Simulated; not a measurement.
## Run report: CdS₂, band-structure calculation

CdS₂ (Pa-3, 12 atoms in the cell), computed with DFT PBE, scalar-relativistic, plane waves, PAW, no spin polarisation.

The structure comes from a database or a generator, so it may or may not be a known phase.

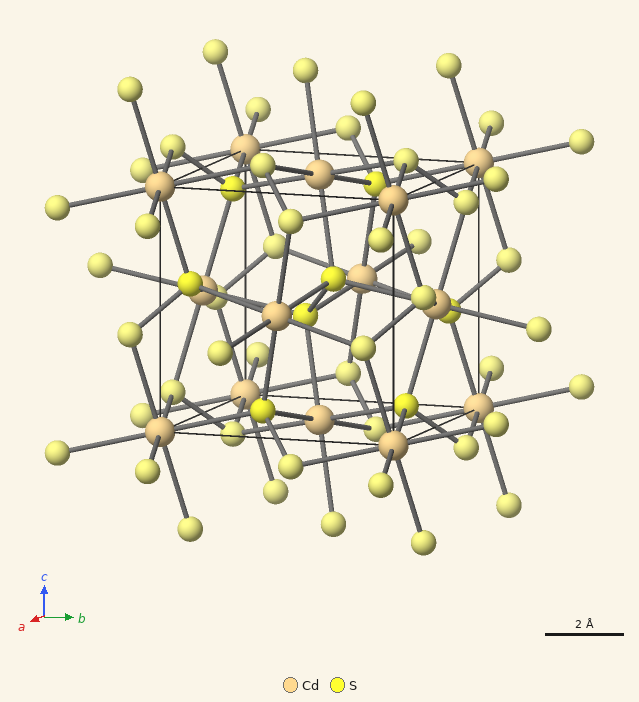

**Figure 1.** The structure as given in the input (ball-and-stick view of the cell of the calculation, seen slightly off an axis; neighbours outside the cell are drawn fainter). Near neighbours in the crystal (not all of them lie inside the picture): Cd has 6 S at 2.73 Å; S has 3 Cd at 2.73 Å and 1 S at 2.09 Å.

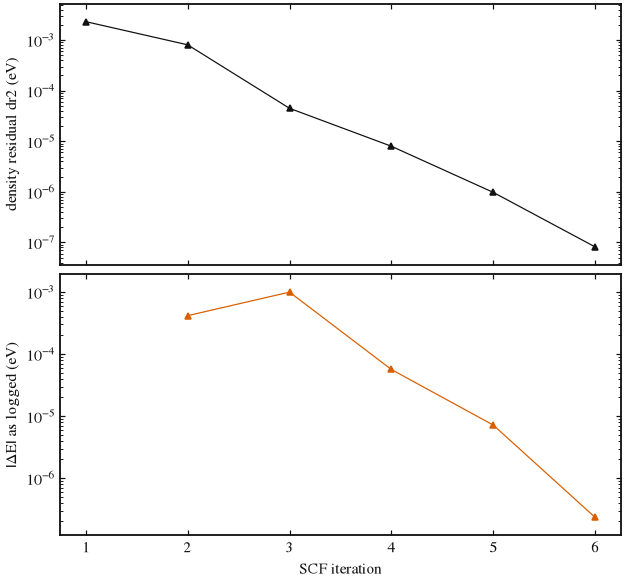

**Figure 2.** Convergence of the self-consistent field: density residual dr2 and size of the energy change against the SCF iteration. The residual falls at every step.

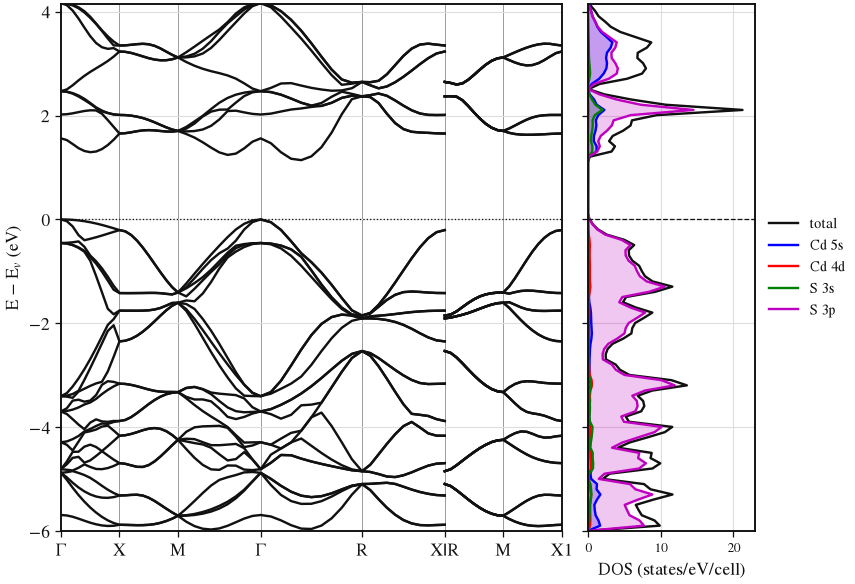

**Figure 3.** Band structure along Γ–X–M–Γ–R–X|R–M–X1 and density of states (projected on Löwdin-orthogonalised atomic shells), with energies from the valence-band top. There is a gap of 1.14 eV on this path, indirect, from Γ to between Γ and R.

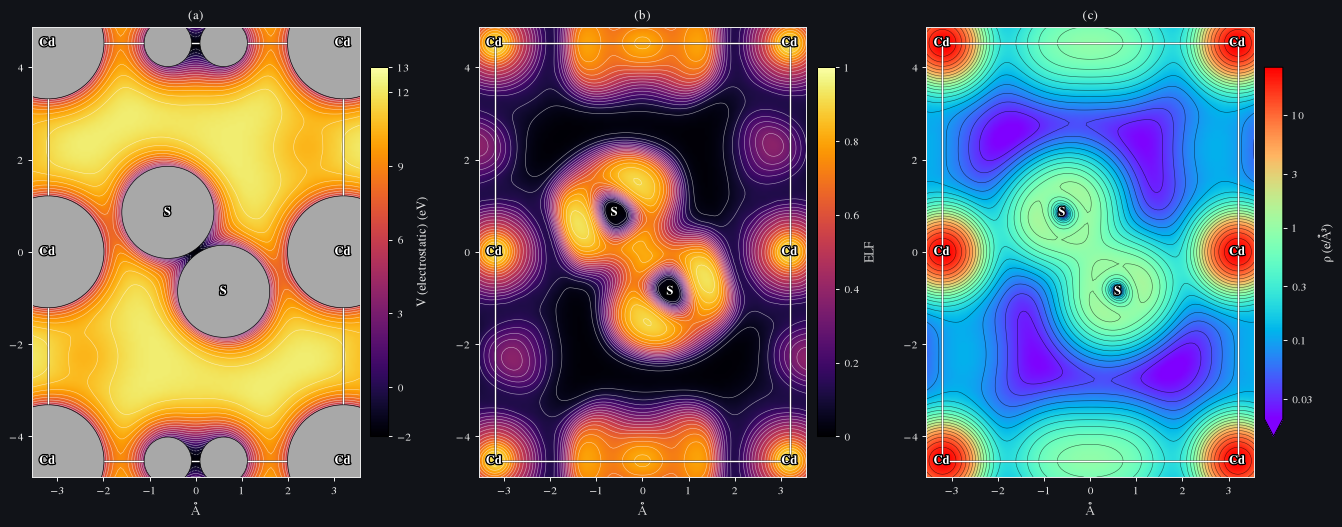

**Figure 4.** (a) electrostatic potential energy of an electron; (b) ELF; (c) valence electron density on the (110) plane of the conventional cell. Grey discs, where drawn, cover atomic cores. Atoms in the plane: Cd and S. S–S (2.09 Å): ρ is about 0.93 e/Å³ halfway, a local maximum along the line; the ELF peaks at about 0.80 between the atoms (localised, shared-pair bonding). Cd–S (2.73 Å): the density is about 0.29 e/Å³ at the midpoint; the ELF peaks at about 0.95 in the valence shell of S, 0.8 Å from its nucleus, and drops to about 0.15 between the two atoms. Away from the nuclei the density in this plane falls to 0.02 e/Å³ at its lowest. The strong features right at Cd lie inside the PAW spheres (semicore, d or f shells) and say nothing about bonding. Outside the cores the potential energy rises away from the atoms and is highest about 2.0 Å from the nearest atoms; outside the discs it spans about 14 eV, and its zero is arbitrary. The plotted fields are those of the smooth pseudo-waves, so they aren't physical inside the PAW spheres.

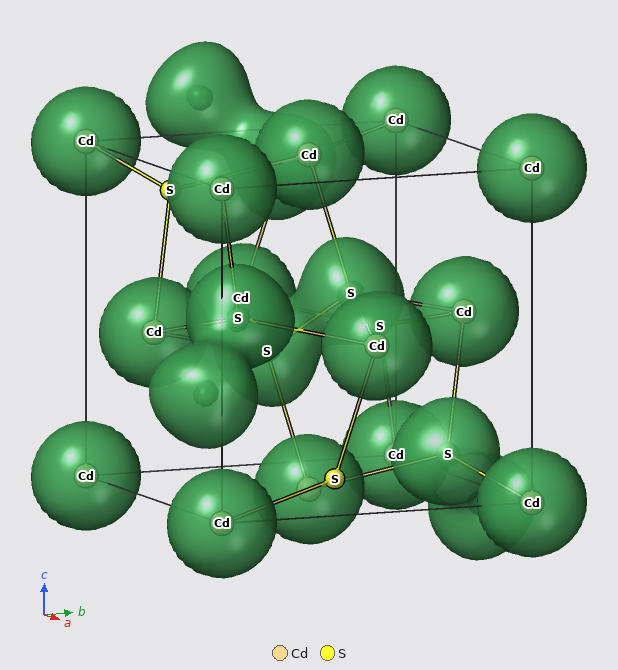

**Figure 5.** Isosurface of the valence charge density (pseudo) at 0.5 e/Å³ (green), seen slightly off an axis. Sticks mark near contacts. The outline is the cell set on symmetry axes. At this value the density breaks into separate islands; it holds about 75 % of the electrons treated as valence (semicore included). It is pinched off along the Cd–S (2.73 Å) contacts. On the grid the lowest density along these lines, outside the cores, is 0.93 e/Å³ (S–S, 2.09 Å) and 0.28 e/Å³ (Cd–S, 2.73 Å).

These pictures come from the run below.

**The input**
```yaml
crystal:
  lattice:
    - [6.402692485, 0.0, 0.0]
    - [0.0, 6.402692485, 0.0]
    - [0.0, 0.0, 6.402692485]
  atoms:
    - { symbol: Cd, position: [0.5, 0.5, 0.0] }
    - { symbol: Cd, position: [0.5, 0.0, 0.5] }
    - { symbol: Cd, position: [0.0, 0.5, 0.5] }
    - { symbol: Cd, position: [0.0, 0.0, 0.0] }
    - { symbol: S, position: [0.0944482521, 0.9055517479, 0.4055517479] }
    - { symbol: S, position: [0.9055517479, 0.4055517479, 0.0944482521] }
    - { symbol: S, position: [0.4055517479, 0.0944482521, 0.9055517479] }
    - { symbol: S, position: [0.5944482521, 0.5944482521, 0.5944482521] }
    - { symbol: S, position: [0.9055517479, 0.0944482521, 0.5944482521] }
    - { symbol: S, position: [0.0944482521, 0.5944482521, 0.9055517479] }
    - { symbol: S, position: [0.5944482521, 0.9055517479, 0.0944482521] }
    - { symbol: S, position: [0.4055517479, 0.4055517479, 0.4055517479] }
basis:
  ecutwfc: 420
kpoints:
  mp_grid: { grid: [4, 4, 4] }
  band_path:
    path:
      - [[0.0, 0.0, 0.0], [0.0, 0.5, 0.0], [0.5, 0.5, 0.0], [0.0, 0.0, 0.0], [0.5, 0.5, 0.5], [0.0, 0.5, 0.0]]
      - [[0.5, 0.5, 0.5], [0.5, 0.5, 0.0], [0.5, 0.0, 0.0]]
    npoints: 10
hamiltonian:
  xc: pbe
scf:
  occupations: { method: gaussian, width: 0.02 }
  n_extra_bands: 30
output:
  forces: true
  stress: true
  eigenvalues: true
  populations: true
  dos: { projected: true, de: 0.02, nscf_kmesh: { grid: [6, 6, 6] } }
  bader: false
  write_density: true
  write_potential: true
  elf: true
  volumetric_format: npy
```

Run as:
```bash
dft run input.yaml --threads 1 --pin off --max-ram 2560MiB --backend cpu --events-out ev --progress --plain --runs-dir out
```

**The program's output**
```
scf.n_extra_bands = 30 over 64 filled bands (N_el = 128.0): the run solves 94 bands
Engine: dft, x86_64-unknown-linux-gnu
Pseudopotentials: kind: paw
Pseudopotential: Cd, paw, valence charge 20, recommended cutoff 420 eV (normal), Cd.paw
Pseudopotential: S, paw, valence charge 6, recommended cutoff 420 eV (normal), S.paw
Functional definition: PBE
  parameter kappa = 0.804
  parameter beta = 0.06672455060314922
  exchange = pbe_x(kappa = kappa, mu = beta*pi^2/3)
  correlation = pbe_c(beta = beta)
Crystal: 12 atoms, lattice volume = 262.475 Å³
Basis set: ecut = 420 eV, 5137 PW (Γ), exchange–correlation on 90×90×90 points (8 copies of the dense FFT grid, shifted against one another)
Bands: 94, of which v1, the nominal top of the filled ones, is band 64 counted from 1 (63 counted from 0)
Symmetry: 24 space group operations
Space group: Pa-3 (ITA 205), of the structure as read, at distance tolerance 6.4e-5 Å
k-points: 11 of 64
Non-local potential: Cd, projectors of the file, l = 0: 3, l = 1: 2, l = 2: 2, l = 3: 1
Non-local potential: S, projectors of the file, l = 0: 2, l = 1: 2, l = 2: 2
PAW form: soft (Blöchl's): semilocal exchange-correlation on the pseudo side does not see the compensation charge
PAW one-centre angular grid: Cd, 590 points (default); XC on 64 Gauss nodes
PAW one-centre angular grid: S, 110 points (default); XC on 64 Gauss nodes
Initial density: superposition of atomic densities (neutral atoms: chi_scale 0, normalization atom), corrected by the library's trained network
Initial wavefunctions: pseudopotential atomic-orbital guess
Functional: x = pbe(κ = 0.804, μ = 0.2195149727645171), c = pbe(β = 0.06672455060314922)
SCF iter   1: F=—  HF=-40238.370395 eV  |F-HF|=—  |Δ(HF+E_count)|=         —  Δρ=1.35e-3  dr2=2.31e-3  ethr=1.77e-3  ⟨swp⟩=6.3  Hψ=4497  notcnv=0  defer=53
preconditioner: auto → Resta (q_TF=auto, 2.421 Å⁻¹)  ε∞=4.0  [insulator: Δε(μ)=1.212 eV  Ē_g=12.975 eV  σ=0.020 eV  W_gap=1.00  n_scr=80 (ndim 8)  ℏωp=22.5 eV  f_vac=0.016  D(μ)=0.00/eV (n_scr^D=0)  ε∞_Penn≈4.0]
SCF iter   2: F=—  HF=-40238.370811 eV  |F-HF|=—  |Δ(HF+E_count)|=   4.16e-4  Δρ=7.77e-4  dr2=8.05e-4  ethr=1.80e-6  ⟨swp⟩=2.0  Hψ=1587  notcnv=0  defer=234
SCF iter   3: F=—  HF=-40238.371808 eV  |F-HF|=—  |Δ(HF+E_count)|=   9.97e-4  Δρ=1.33e-4  dr2=4.48e-5  ethr=6.29e-7  ⟨swp⟩=2.0  Hψ=1321  notcnv=0  defer=234
SCF iter   4: F=—  HF=-40238.371752 eV  |F-HF|=—  |Δ(HF+E_count)|=   5.64e-5  Δρ=5.90e-5  dr2=7.97e-6  ethr=3.50e-8  ⟨swp⟩=2.0  Hψ=1035  notcnv=0  defer=234
SCF iter   5: F=—  HF=-40238.371759 eV  |F-HF|=—  |Δ(HF+E_count)|=   7.17e-6  Δρ=1.94e-5  dr2=9.78e-7  ethr=6.23e-9  ⟨swp⟩=2.0  Hψ=1321  notcnv=0  defer=234
SCF iter   6: F=-40238.371758 eV  HF=-40238.371758 eV  |F-HF|=4.03e-8  |Δ(HF+E_count)|=   2.33e-7  Δρ=5.61e-6  dr2=8.18e-8  ethr=7.81e-11  ⟨swp⟩=12.5  Hψ=7774  notcnv=0
SCF 1 converged in 6 iterations: F = -40238.371758 eV  dr2 = 8.18e-8
  greatest PAW one-centre occupation: 1.000 electrons in one spin orbital (limit 2), on the Cd atom at site 3 (counted from 0), in its partial waves of l = 0
NSCF: frozen V_eff on 72 k-points
NSCF: frozen V_eff on 24 k-points
SCF converged after 6 iterations
Free energy (F): -40238.371758 eV
Harris-Foulkes:  -40238.371758 eV  (|F-HF|=4.03e-8)
Internal energy: -40238.371758 eV  (E = F + TS)
E sigma→0 (E₀):  -40238.371758 eV
Fermi energy:    8.714754 eV
--- Per-component energies (eV) ---
  E_band       = -1962.283817
  E_kinetic    = 2869.068634
  E_local      = -16387.725425  (includes V_loc(G=0)·N_el)
  E_nonlocal   = 366.320079
  E_hartree    = 7488.498543
  E_xc         = -1479.647159
  E_vxc        = -1580.471047  (∫ρ·V_xc dr)
  E_paw        = -21139.241153  (= ΣΔE_a)
  E_vpaw       = -2206.467775  (= ΣTr[D̂ρ^β])
  E_aug_tail   = 0.000069  (compensation charges beyond the density's cutoff)
  E_ewald      = -11955.645346
  E_smearing   = -0.000000  (= −TS)
  E_closure    = -0.000000  (closes the sum)
  Σ components = -40238.371758   (vs F -40238.371758, Δ=0.00e0)
--- Forces (eV/Å), atoms counted from 1 ---
  atom   1  Cd     0.00000000    -0.00000000    -0.00000000
  atom   2  Cd     0.00000000    -0.00000000     0.00000000
  atom   3  Cd     0.00000000    -0.00000000     0.00000000
  atom   4  Cd     0.00000000    -0.00000000    -0.00000000
  atom   5  S      0.00071330    -0.00071330    -0.00071330
  atom   6  S     -0.00071330    -0.00071330     0.00071330
  atom   7  S     -0.00071330     0.00071330    -0.00071330
  atom   8  S      0.00071330     0.00071330     0.00071330
  atom   9  S     -0.00071330     0.00071330     0.00071330
  atom  10  S      0.00071330     0.00071330    -0.00071330
  atom  11  S      0.00071330    -0.00071330     0.00071330
  atom  12  S     -0.00071330    -0.00071330    -0.00071330
  max |Σ_I F_I| component: 3.70e-17 eV/Å
--- Stress (GPa, compression-positive) ---
        0.001922       0.000000       0.000000
        0.000000       0.001922       0.000000
        0.000000       0.000000       0.001922
  P = ⅓ Tr σ = 0.0019 GPa (0.019 kbar)
--- Band table (eV; the first three rows and the last of 11) ---
  k-point 0: bands = ["-94.0266", "-94.0266", "-94.0266", "-94.0266", "-55.1028", "-55.1028", "-55.1028", "-55.1028", "-55.1028", "-55.1028", "-55.1028", "-55.1028", "-55.1011", "-55.1011", "-55.1011", "-55.1011", "-7.2132", "-6.7048", "-6.7048", "-6.7048", "-3.0777", "-3.0777", "-3.0777", "-2.7515", "-0.2908", "-0.2908", "-0.2908", "-0.2392", "-0.2392", "-0.2214", "-0.2214", "-0.2214", "-0.0002", "-0.0002", "-0.0002", "0.0700", "0.0700", "0.0813", "0.0813", "0.0813", "0.0906", "0.1284", "0.1284", "0.1284", "2.4198", "3.2316", "3.2316", "3.2316", "3.3012", "3.3012", "3.3012", "3.8195", "3.8195", "4.4128", "4.4128", "4.4128", "4.7060", "4.7060", "4.7060", "7.6540", "7.6540", "7.6540", "8.1077", "8.1077", "9.6680", "10.1266", "10.5762", "10.5762", "10.5762", "12.2688", "12.2688", "12.2688", "13.4658", "13.4658", "13.4658", "14.1189", "14.1189", "14.3274", "14.3274", "14.3274", "14.5149", "14.5149", "14.5149", "14.8370", "16.0905", "16.0905", "16.0905", "16.3846", "16.3846", "16.3846", "17.1595", "17.1595", "17.1595", "18.6478"]
  k-point 1: bands = ["-94.0266", "-94.0266", "-94.0266", "-94.0266", "-55.1028", "-55.1028", "-55.1028", "-55.1028", "-55.1028", "-55.1028", "-55.1028", "-55.1028", "-55.1011", "-55.1011", "-55.1011", "-55.1011", "-7.1337", "-6.7709", "-6.6881", "-6.6880", "-3.1465", "-3.1281", "-3.1020", "-2.8848", "-0.2706", "-0.2440", "-0.2394", "-0.2344", "-0.1729", "-0.1533", "-0.1501", "-0.1440", "-0.0158", "0.0016", "0.0032", "0.0512", "0.0600", "0.0624", "0.0630", "0.0814", "0.0825", "0.0877", "0.1069", "0.1087", "2.2719", "2.5642", "2.8160", "3.1347", "3.3449", "3.4705", "3.7736", "4.0320", "4.0741", "4.1976", "4.5860", "4.6214", "4.9052", "5.2464", "5.4201", "7.3151", "7.3857", "7.4141", "7.7343", "8.0536", "9.4022", "10.2079", "10.3343", "10.3485", "10.9470", "11.6344", "11.9879", "12.0092", "13.0917", "13.1675", "13.6007", "14.1022", "14.2310", "14.3451", "14.3951", "14.4181", "14.4371", "14.5652", "14.6498", "15.7820", "15.9419", "15.9504", "16.2282", "16.4126", "16.5570", "16.6012", "16.8831", "17.6573", "17.8079", "18.1565"]
  k-point 2: bands = ["-94.0266", "-94.0266", "-94.0266", "-94.0266", "-55.1028", "-55.1028", "-55.1028", "-55.1028", "-55.1028", "-55.1028", "-55.1028", "-55.1028", "-55.1011", "-55.1011", "-55.1011", "-55.1011", "-6.9459", "-6.9459", "-6.6710", "-6.6710", "-3.1932", "-3.1932", "-3.0682", "-3.0682", "-0.2378", "-0.2378", "-0.2304", "-0.2304", "-0.0628", "-0.0628", "-0.0566", "-0.0566", "0.0081", "0.0081", "0.0094", "0.0094", "0.0280", "0.0280", "0.0347", "0.0347", "0.0803", "0.0803", "0.0824", "0.0824", "2.2315", "2.2315", "2.7951", "2.7951", "3.4180", "3.4180", "3.9462", "3.9462", "4.2283", "4.2283", "4.9479", "4.9479", "5.7610", "5.7610", "6.3524", "6.3524", "6.6903", "6.6903", "7.9031", "7.9031", "9.7606", "9.7606", "10.1191", "10.1191", "11.3400", "11.3400", "11.4543", "11.4543", "12.7917", "12.7917", "13.8380", "13.8380", "14.5385", "14.5385", "14.8059", "14.8059", "14.9705", "14.9705", "15.2105", "15.2105", "15.5735", "15.5735", "15.9697", "15.9697", "17.0966", "17.0966", "17.2198", "17.2198", "17.9161", "17.9161"]
  k-point 10: bands = ["-94.0266", "-94.0266", "-94.0266", "-94.0266", "-55.1028", "-55.1028", "-55.1028", "-55.1028", "-55.1028", "-55.1028", "-55.1028", "-55.1028", "-55.1010", "-55.1010", "-55.1010", "-55.1010", "-6.7403", "-6.7403", "-6.7403", "-6.7403", "-3.4027", "-3.4027", "-3.4027", "-3.4027", "-0.3126", "-0.3126", "-0.3126", "-0.3126", "-0.1566", "-0.1566", "-0.1566", "-0.1566", "0.0224", "0.0224", "0.0224", "0.0224", "0.0662", "0.0662", "0.0662", "0.0662", "0.2797", "0.2797", "0.2797", "0.2797", "3.0156", "3.0156", "3.0156", "3.0156", "3.2631", "3.2631", "3.2631", "3.2631", "5.5747", "5.5747", "5.5747", "5.5747", "6.2040", "6.2040", "6.2040", "6.2040", "6.2582", "6.2582", "6.2582", "6.2582", "10.4764", "10.4764", "10.4764", "10.4764", "10.7540", "10.7540", "10.7540", "10.7540", "12.3349", "12.3349", "12.3349", "12.3349", "14.6747", "14.6747", "14.6747", "14.6747", "15.1958", "15.1958", "15.1958", "15.1958", "15.2951", "15.2951", "15.2951", "15.2951", "17.4516", "17.4516", "17.4516", "17.4516", "18.7447", "18.7447"]
--- Löwdin populations: 12 sites ---
  site symbol       q [e]
     0     Cd     18.7463
     1     Cd     18.7463
     2     Cd     18.7463
     3     Cd     18.7463
     4      S      6.4944
     5      S      6.4944
     6      S      6.4944
     7      S      6.4944
     8      S      6.4944
     9      S      6.4944
    10      S      6.4944
    11      S      6.4944
  spilling = 0.008278 (of n_electrons = 128.000000)
```

**File populations.tsv**
```
# site	symbol	l	j	q
# orbitals = lowdin
# n_electrons = 128.000000
# spilling = 0.008278
0	Cd	0_4S	-	1.997725
0	Cd	0_5S	-	0.767458
0	Cd	1_4P	-	5.999252
0	Cd	2_4D	-	9.981888
1	Cd	0_4S	-	1.997725
1	Cd	0_5S	-	0.767458
1	Cd	1_4P	-	5.999252
1	Cd	2_4D	-	9.981888
2	Cd	0_4S	-	1.997725
2	Cd	0_5S	-	0.767458
2	Cd	1_4P	-	5.999252
2	Cd	2_4D	-	9.981888
3	Cd	0_4S	-	1.997725
3	Cd	0_5S	-	0.767458
3	Cd	1_4P	-	5.999252
3	Cd	2_4D	-	9.981888
4	S	0_3S	-	1.847143
4	S	1_3P	-	4.647250
5	S	0_3S	-	1.847143
5	S	1_3P	-	4.647250
6	S	0_3S	-	1.847143
6	S	1_3P	-	4.647250
7	S	0_3S	-	1.847143
7	S	1_3P	-	4.647250
8	S	0_3S	-	1.847143
8	S	1_3P	-	4.647250
9	S	0_3S	-	1.847143
9	S	1_3P	-	4.647250
10	S	0_3S	-	1.847143
10	S	1_3P	-	4.647250
11	S	0_3S	-	1.847143
11	S	1_3P	-	4.647250
```

**Results in brief**

- outcome: converged
- space group (tolerance 0.01 Å): Pa-3 (205)
- electrons treated: 128
- free energy: −40238.3718 eV
- Fermi energy: 8.715 eV
- gap on the k-point mesh: 1.21 eV
- gap on the band path: 1.14 eV
- pressure: 0.00 GPa
- largest force (length of the vector): 0.001 eV/Å
- hardware: 1 thread of Intel Xeon @ 2.70GHz, 189 GiB of memory available, shared host
- wall time: 2.2 min
- peak memory: 1.1 GiB
